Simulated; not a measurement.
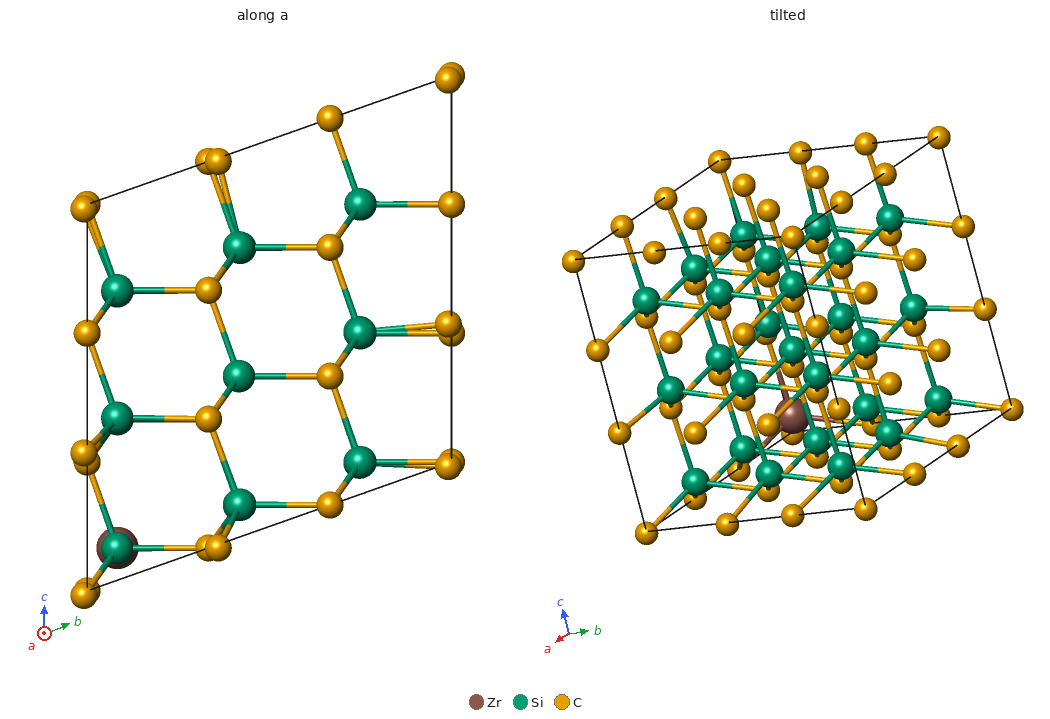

The figure gives a ball-and-stick picture of the atoms, viewed along the a axis and slightly off an axis. The parallelepiped is the simulation cell.

ZrSi₂₆C₂₇, space group F-43m (No. 216), a = 9.29 Å, b = 9.29 Å, c = 9.29 Å, α = 60.00°, β = 60.00°, γ = 60.00°.

Electronic-structure method: unnamed code, DFT PBE, scalar-relativistic, plane waves, PAW. Parameters: an energy cutoff of 420 eV, 2×2×2 k-points, Gaussian smearing of 0.02 eV, no spin polarisation.

> What does the calculation say: metal or gapped?

A semiconductor at this level, with a gap of 1.41 eV on the k-mesh (the true edges may lie between mesh points, so the gap can be somewhat smaller).

Provenance: a structure listed in the Materials Project, repeated into a supercell with a point defect put in. The atoms were relaxed in a fixed cell with DFT PBE, scalar-relativistic, plane waves, PAW.

Timing: the PBE relaxation behind this (54 atoms in its input) took 18 s of wall time on 8 threads of Arm Neoverse V2, with a peak memory of 1.8 GiB. The host was shared, and the program was a development build.
